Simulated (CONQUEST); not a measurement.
## A series of single points on CuI

System: CuI (F-43m, 4 atoms in the cell).
Method: Kohn-Sham DFT of a periodic cell, PBEsol, PseudoDojo NC PBEsol, no spin polarisation (CONQUEST 1.3).

The 7 runs differ only in the geometry, by an even scaling of the cell at fixed fractional positions. The structure derives from an entry of the Crystallography Open Database.

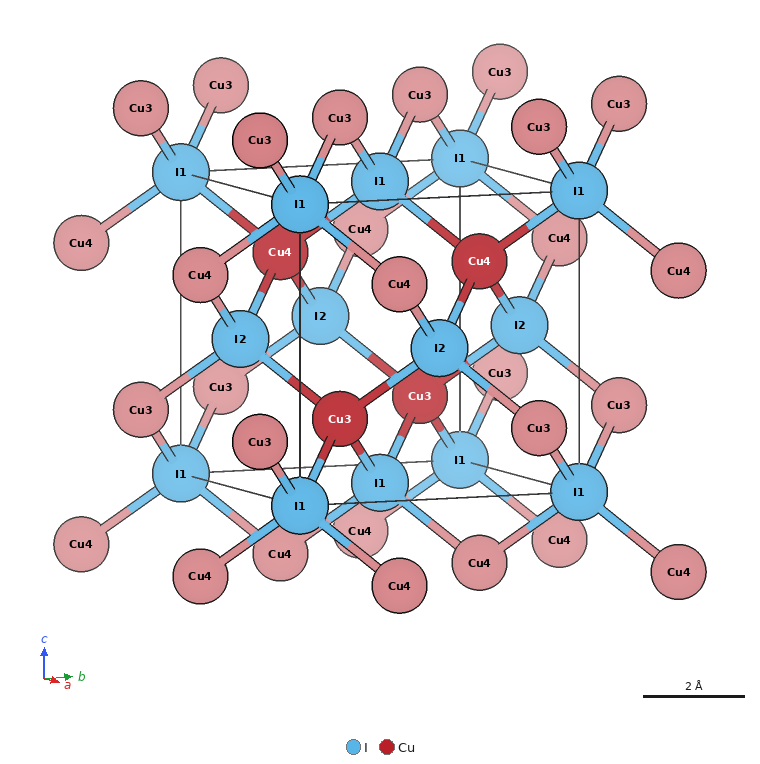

Figure 1. The structure of run 4 (ball-and-stick view of the cell 2 times as large as that of the calculation, set on its symmetry axes, seen slightly off an axis; neighbours outside the cell are drawn fainter; atoms are numbered from 1 in the order of the input). An atom can appear more than once, as a periodic image.

**Input of run 4**
```
IO.Title CuI
IO.Coordinates coords.dat
IO.FractionalAtomicCoords T
IO.Iprint 2
IO.Iprint_init 1
General.NumberOfSpecies 2
General.PseudopotentialType hamann
AtomMove.TypeOfRun static
AtomMove.FullStress T
Grid.PointsAlongX 48
Grid.PointsAlongY 48
Grid.PointsAlongZ 64
DM.SolutionMethod diagon
Diag.MPMesh T
Diag.GammaCentred T
Diag.MPMeshX 6
Diag.MPMeshY 6
Diag.MPMeshZ 5
Diag.kT 0.00183747
minE.SCTolerance 1e-6
SC.MaxIters 100
IO.AtomChargeOutput T
%block ChemicalSpeciesLabel
1 126.900 I
2 63.550 Cu
%endblock
```

Command:
```bash
OMP_NUM_THREADS=1 Conquest
```

Lattice vectors (Å) and fractional positions of run 4:
```
   4.287188    0.000000    0.000000
   0.000000    4.287188    0.000000
   0.000000    0.000000    6.063000
I   0.000000  0.000000  0.000000
I   0.500000  0.500000  0.500000
Cu  0.000000  0.500000  0.250000
Cu  0.500000  0.000000  0.750000
```

Run 3 has the same physical settings and fractional positions; its lattice vectors (Å) are:
```
   4.258414    0.000000    0.000000
   0.000000    4.258414    0.000000
   0.000000    0.000000    6.022307
```

**Results, with one run withheld**

```csv
run,volume per atom (Å³),"free energy per atom, from the lowest run given (meV)",pressure (GPa),gap on the mesh (eV)
1,26.188,3.08,1.42,1.56
2,26.745,0.00,0.36,1.49
3,27.302,?,?,?
4,27.859,4.02,−1.41,1.35
5,28.417,10.06,−2.06,1.29
6,28.974,18.35,−2.69,1.24
7,29.531,28.75,−3.26,1.18
```

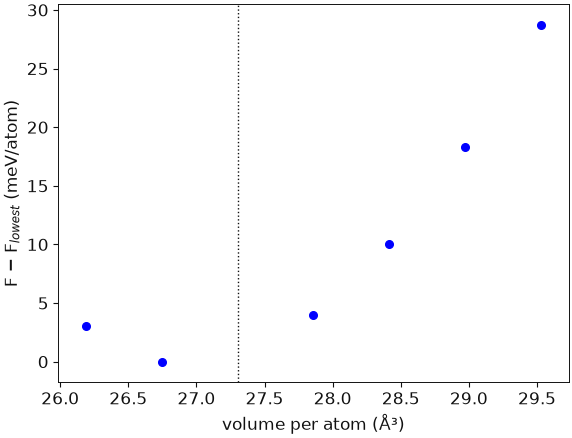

Figure 2. Free energy per atom of the runs given; the dotted line marks run 3.

Estimate the energy of run 3 from the others.

A cubic polynomial in V^(−2/3) (the Birch–Murnaghan form), fitted to the 6 runs given, misses them by at most 0.06 meV per atom. With x = V^(−2/3) − 0.10868 Å⁻², it reads F = 4.4265 − 3511.1 x + 6.5675e+05 x² + 5.5787e+06 x³ (meV per atom). At run 3 it gives 0.50 meV per atom, and the run itself gives 0.54. The slope of the fit gives a pressure −dF/dV of −0.58 GPa there, and the run prints −0.63 GPa. The fit has its minimum at 26.943 Å³ per atom, where V d²F/dV² gives 45.8 GPa: the bulk modulus at this level, since symmetry fixes the shape and the positions. The gap on the mesh goes, without turning, from 1.56 eV in run 1 to 1.18 eV in run 7; run 3 has 1.42 eV. These are gaps of this functional on this mesh, which can miss the band edges; they aren't the measured gap.

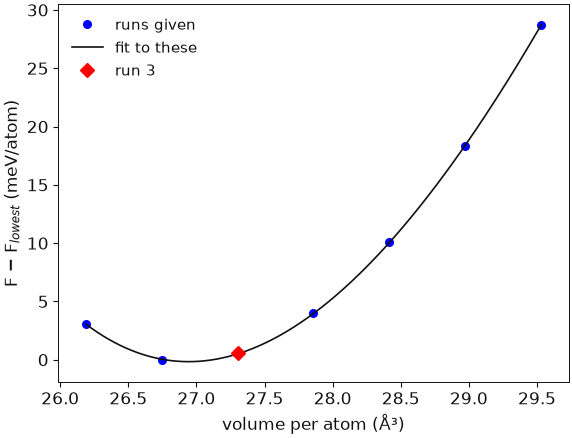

Figure 3. The fit and the withheld run.

**Some lines of the output (run 3)**
```
[...]
      Using Fermi-Dirac smearing
          Free Energy (E-TS)               :      -404.820132812243685 Ha
          DFT Total Energy                 :      -404.721427213376614 Ha
          DFT Total Energy                 :      -404.763789989497809 Ha
          DFT Total Energy                 :      -404.792522112583924 Ha
          DFT Total Energy                 :      -404.792669625806639 Ha
          DFT Total Energy                 :      -404.792694995577335 Ha
          DFT Total Energy                 :      -404.792698087868303 Ha
          DFT Total Energy                 :      -404.792698158286157 Ha
      |* DFT total energy        =      -404.792698158286157 Ha
    force: Average pressure:     -0.63109043 GPa
```

Notes: With a small basis of atomic orbitals these values can differ much from converged plane-wave results.

Run times: 7 timed runs behind this (PBEsol equation of state) took 75 to 99 s of wall time each (median 77 s), on one thread of AMD EPYC 7R43 (Zen 3). The hosts were shared, so the times are rough.
